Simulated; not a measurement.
SiNi$_{2}$: several calculations on one system

## 1. Relaxation

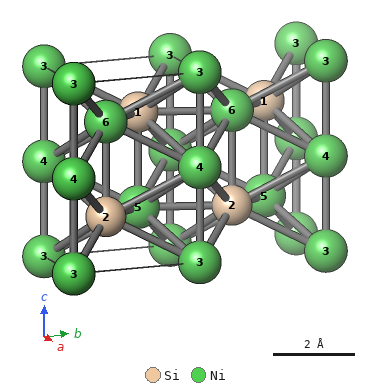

This is the input geometry for a relaxation of a crystal of SiNi2 (set up in P6_3/mmc). The picture is a ball-and-stick view of the cell of the calculation, repeated 1 × 2 × 1 with one cell outlined, seen slightly off an axis.

Case: biaxial strain in the a-b plane of +6.0 %; c and atoms relaxed.

Method: DFT PBEsol, scalar-relativistic, plane waves, PAW.

The input:
```yaml
crystal:
  lattice:
    - [4.100571473, 0.0, 0.0]
    - [-2.0502857365, 3.5511990656, 0.0]
    - [0.0, 0.0, 4.7399737896]
  atoms:
    - { symbol: Si, position: [0.3333333333, 0.6666666667, 0.75] }
    - { symbol: Si, position: [0.6666666667, 0.3333333333, 0.25] }
    - { symbol: Ni, position: [0.0, 0.0, 0.0] }
    - { symbol: Ni, position: [0.0, 0.0, 0.5] }
    - { symbol: Ni, position: [0.3333333333, 0.6666666667, 0.25] }
    - { symbol: Ni, position: [0.6666666667, 0.3333333333, 0.75] }
basis:
  ecutwfc: 420
kpoints:
  mp_grid: { grid: [12, 12, 8] }
hamiltonian:
  xc: pbesol
scf:
  occupations: { method: gaussian, width: 0.1 }
output:
  forces: true
  stress: true
  eigenvalues: true
  write_density: true
  write_potential: true
  elf: true
  volumetric_format: npy
relax:
  adjacent_minimum: "off"
  f_tol: 0.008
  max_steps: 40
  cell: { stress_tol: 0.015, fix: [a, b, gamma] }
```

Run as
```bash
dft run input.yaml --threads 1 --pin off --max-ram 2560MiB --backend cpu --events-out ev --progress --plain --runs-dir out
```

Predict the outcome.

Answer. The energy falls by 3.9 meV per cell of the calculation in 3 accepted moves (4 points after the start). All forces vanish by symmetry, so only the cell relaxes. Pressure: −14.74 GPa at the start and −15.92 GPa at the end. At 1 point the geometry stayed and the basis and grid were re-selected for the new cell (energy shift of 0.1 meV per cell of the calculation at most each time). No atom moves by more than 0.005 Å relative to the cell. The drawn cell changes as follows: a = b unchanged at 4.101 Å, c 4.740 → 4.771 Å (+0.7 %); the volume changes by +0.7 %. Some distances before and after: Si1–Ni5 2.370 → 2.386 Å, Ni3–Ni4 2.370 → 2.386 Å. The space group stays P6_3/mmc (No. 194).

## 2. Relaxation

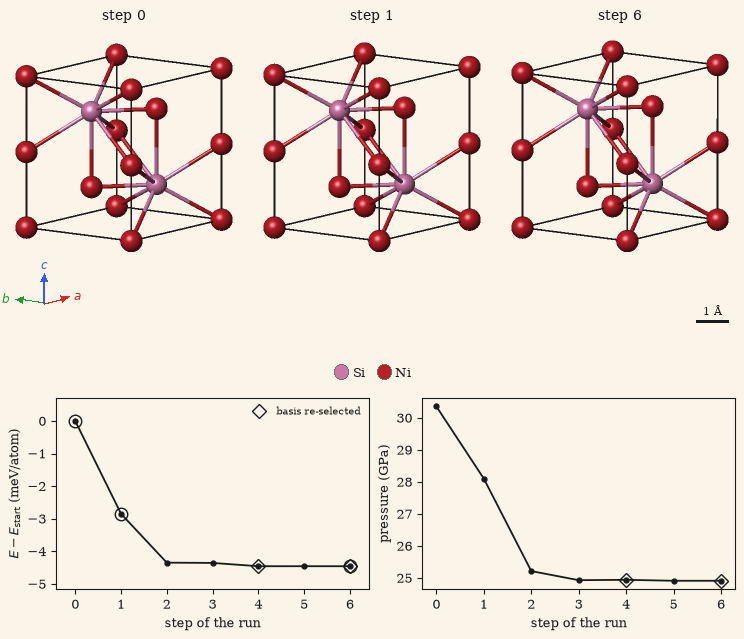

Frames of a relaxation of a crystal of SiNi$_{2}$ (set up in P6_3/mmc), marked on the history of the run. A ball-and-stick model of the cell of the calculation, seen from a free direction.

Case: biaxial strain in the a-b plane of -6.0 %; c and atoms relaxed.

Computed with an electronic-structure code, DFT PBEsol, scalar-relativistic, plane waves, PAW.

Input file:
```yaml
crystal:
  lattice:
    - [3.6363558345, 0.0, 0.0]
    - [-1.8181779173, 3.1491765299, 0.0]
    - [0.0, 0.0, 5.0939967282]
  atoms:
    - { symbol: Si, position: [0.3333333333, 0.6666666667, 0.75] }
    - { symbol: Si, position: [0.6666666667, 0.3333333333, 0.25] }
    - { symbol: Ni, position: [0.0, 0.0, 0.0] }
    - { symbol: Ni, position: [0.0, 0.0, 0.5] }
    - { symbol: Ni, position: [0.3333333333, 0.6666666667, 0.25] }
    - { symbol: Ni, position: [0.6666666667, 0.3333333333, 0.75] }
basis:
  ecutwfc: 420
kpoints:
  mp_grid: { grid: [12, 12, 8] }
hamiltonian:
  xc: pbesol
scf:
  occupations: { method: gaussian, width: 0.1 }
output:
  forces: true
  stress: true
  eigenvalues: true
relax:
  adjacent_minimum: "off"
  f_tol: 0.008
  max_steps: 40
  cell: { stress_tol: 0.015, fix: [a, b, gamma] }
```

Launched with:
```bash
dft run input.yaml --threads 1 --pin off --max-ram 2560MiB --backend cpu --events-out ev --progress --plain --runs-dir out
```

**Describe the path.**

No atom moves by more than 0.005 Å relative to the cell. The drawn cell changes as follows: a = b unchanged at 3.636 Å, c 5.094 → 5.204 Å (+2.2 %); the volume changes by +2.2 %. Some distances before and after: Si1–Ni5 2.547 → 2.602 Å, Si1–Ni3 2.456 → 2.470 Å, Ni3–Ni5 2.456 → 2.470 Å. The space group stays P6_3/mmc (No. 194). After 4 accepted moves (6 points after the start) the energy has fallen by 4.5 meV per atom. All forces vanish by symmetry, so only the cell relaxes. The pressure goes from 30.36 to 24.91 GPa. At 2 points the geometry stayed and the basis and grid were re-selected for the new cell (energy shift of 0.1 meV per atom at most each time). Energy changes below include the shifts from bases selected anew. From step 0 to 1: volume +0.9 %, energy −2.8 meV per atom. From step 1 to 6: volume +1.3 %, energy −1.6 meV per atom.

| step | E − E(0), meV/atom | pressure, GPa | volume, Å³/atom | note |
| --- | --- | --- | --- | --- |
| 0 | 0.00 | 30.36 | 9.722 |  |
| 1 | -2.85 | 28.10 | 9.806 |  |
| 2 | -4.35 | 25.21 | 9.920 |  |
| 3 | -4.35 | 24.93 | 9.932 |  |
| 4 | -4.46 | 24.94 | 9.932 | same geometry, new basis |
| 5 | -4.45 | 24.91 | 9.933 |  |
| 6 | -4.46 | 24.91 | 9.933 | same geometry, new basis |

## 3. A change

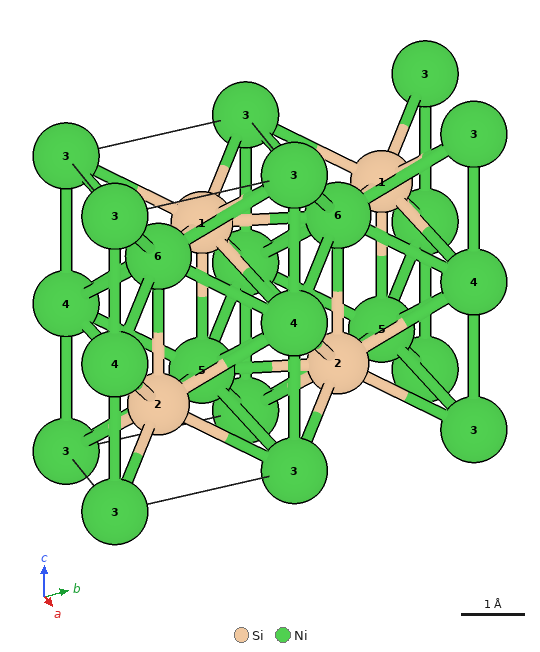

The starting point is a crystal of SiNi$_{2}$ (set up in P6_3/mmc). A ball-and-stick model of the cell of the calculation, repeated 1 × 2 × 1 with one cell outlined, seen slightly off an axis.

Computed with an electronic-structure code, DFT PBEsol, scalar-relativistic, plane waves, PAW. Settings: plane-wave cutoff 420 eV; k-point mesh 12 × 12 × 8; occupations gaussian; smearing width 0.1 eV; no spin polarisation.

Change: Biaxial strain in the a–b plane, −4.0 %, is applied. The c axis and the atoms are relaxed.

### What is the effect?

It costs 59.4 meV per atom. The pressure goes from 0.0 to 15.6 GPa. The principal stresses (compression positive) are 0.0 GPa along c and 23.4 GPa across it. The drawn cell changes as follows: a = b 3.868 → 3.714 Å (−4.0 %), c 4.917 → 5.088 Å (+3.5 %); the volume changes by −4.6 %. No atom moves by more than 0.005 Å relative to the cell. Among the bonded contacts that change: Ni–Si 2.233 → 2.144 Å, Ni–Si 2.458 → 2.544 Å, Ni–Ni 2.458 → 2.544 Å, Ni–Ni 2.549 → 2.493 Å. The space group stays P6_3/mmc (No. 194).

The changed structure in the same view:

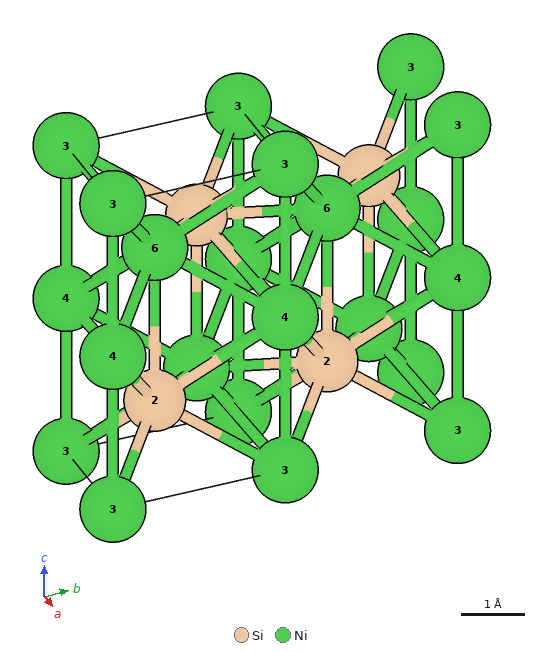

Wall-clock times with 6 atoms in the input, where recorded: PBEsol single point, 12 s on one thread of AMD EPYC 7R43 (Zen 3); PBEsol cell relaxation (3 runs), 86 s to 2 min each on one thread of Arm Neoverse V2. Each time covers all that its run computed. The hosts were shared, so the times are rough. The program was a development build.
